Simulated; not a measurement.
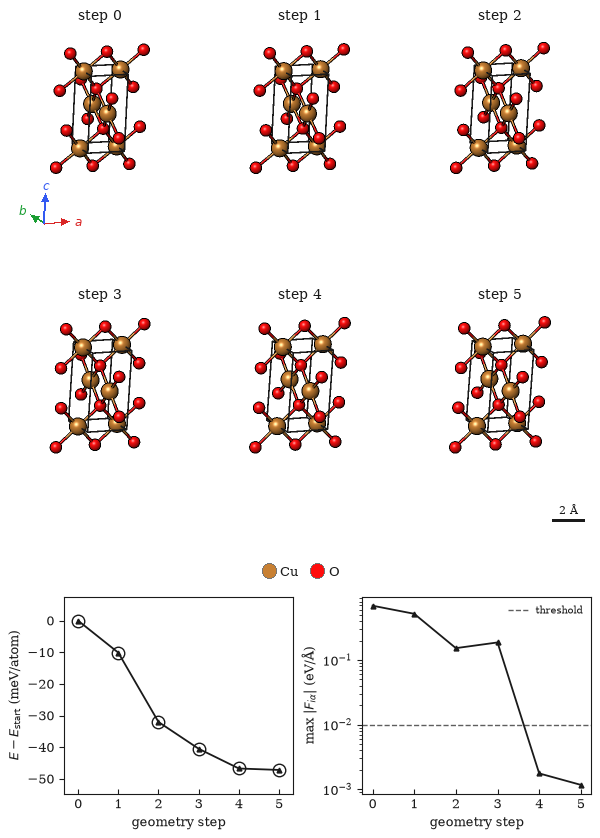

Frames of a relaxation of a crystal of CuO (set up in Cc), marked on the history of the run. Style: ball-and-stick. Shown: the cell of the calculation, slightly off an axis.

Case: relaxed ecut: 650 eV.

All numbers below come from DFT r2SCAN, scalar-relativistic, plane waves, PAW.

The input:
```yaml
crystal:
  lattice:
    - [2.34465, -1.7134, 0.0]
    - [2.34465, 1.7134, 0.0]
    - [-0.86055, 0.0, 5.05944]
  atoms:
    - { symbol: Cu, position: [0.0032, 0.4968, 0.0], spin: 0.7 }
    - { symbol: Cu, position: [0.4968, 0.0032, 0.5], spin: 0.7 }
    - { symbol: O, position: [0.5714, 0.4056, 0.2537], spin: 0.35 }
    - { symbol: O, position: [0.4056, 0.5714, 0.7537], spin: 0.35 }
basis:
  ecutwfc: 650
kpoints:
  mp_grid: { grid: [16, 16, 8] }
hamiltonian:
  xc: r2scan
scf:
  occupations: { method: gaussian, width: 0.1 }
output:
  forces: true
  stress: true
  eigenvalues: true
  populations: true
magnetization:
  spin_polarized: true
relax:
  adjacent_minimum: "off"
  f_tol: 0.01
  max_steps: 60
  cell: { stress_tol: 0.05 }
```

Run as
```bash
dft run input.yaml --threads 1 --pin off --max-ram 2560MiB --backend cpu --events-out ev --progress --plain --runs-dir out
```

Q: Describe the path.

A: The run was cut off at its time limit before the program reported convergence, but its last step already meets the force threshold: the largest component is 0.0012 eV/Å against 0.01 eV/Å. The pressure is within 0.01 GPa of its target. The largest moves relative to the cell, 0.33 Å, are those of O3 and O4. O3 goes along [−1 1 0]. By element the largest moves are O 0.33 Å, Cu 0.03 Å. The volume changes by +5.7 %, with a = b 2.904 → 2.886 Å (−0.6 %), c 5.132 → 5.162 Å (+0.6 %), α 97.8° → 90.2°, β 97.8° → 90.2°, γ 72.3° → 88.7°. Some distances before and after: Cu1–O3 2.019 → 1.936 Å, Cu1–O4 1.977 → 1.936 Å, Cu1–O4 (another image) 1.907 → 1.936 Å. Among the angles between lasting bonds that change: Cu1–O3–Cu2 146.0° → 117.7°, Cu1–O3–Cu2 101.7° → 115.5°, Cu1–O3–Cu2 106.3° → 115.6°. Within 0.06 Å the space group is Cc at the start and Cccm at the end; at a tighter tolerance it can be lower. The energy falls by 47.2 meV per atom in 5 geometry steps. The largest force component goes from 0.69 to 0.0012 eV/Å. The pressure goes from 0.11 to 0.01 GPa. The run took 29 min on 1 thread of Intel(R) Xeon(R) 6975P-C (Granite Rapids), with other jobs on the host, peak memory 2 GiB. From step 0 to 1: O atoms move most (0.03 Å), volume +0.9 %, energy −10.1 meV per atom. From step 1 to 2: O atoms move most (0.12 Å), volume +0.6 %, energy −21.9 meV per atom. From step 2 to 3: O atoms move most (0.08 Å), volume +4.3 %, energy −8.5 meV per atom. From step 3 to 4: O atoms move most (0.06 Å), volume −0.3 %, energy −6.2 meV per atom. From step 4 to 5: O atoms move most (0.02 Å), volume +0.1 %, energy −0.5 meV per atom.

| step | E − E(0), meV/atom | largest force component, eV/Å | pressure, GPa | volume, Å³/atom |
| --- | --- | --- | --- | --- |
| 0 | 0.00 | 0.6907 | 0.11 | 10.163 |
| 1 | -10.12 | 0.5179 | -0.52 | 10.257 |
| 2 | -32.03 | 0.1524 | 3.13 | 10.323 |
| 3 | -40.50 | 0.1867 | -1.93 | 10.764 |
| 4 | -46.73 | 0.0018 | 0.09 | 10.730 |
| 5 | -47.19 | 0.0012 | 0.01 | 10.746 |
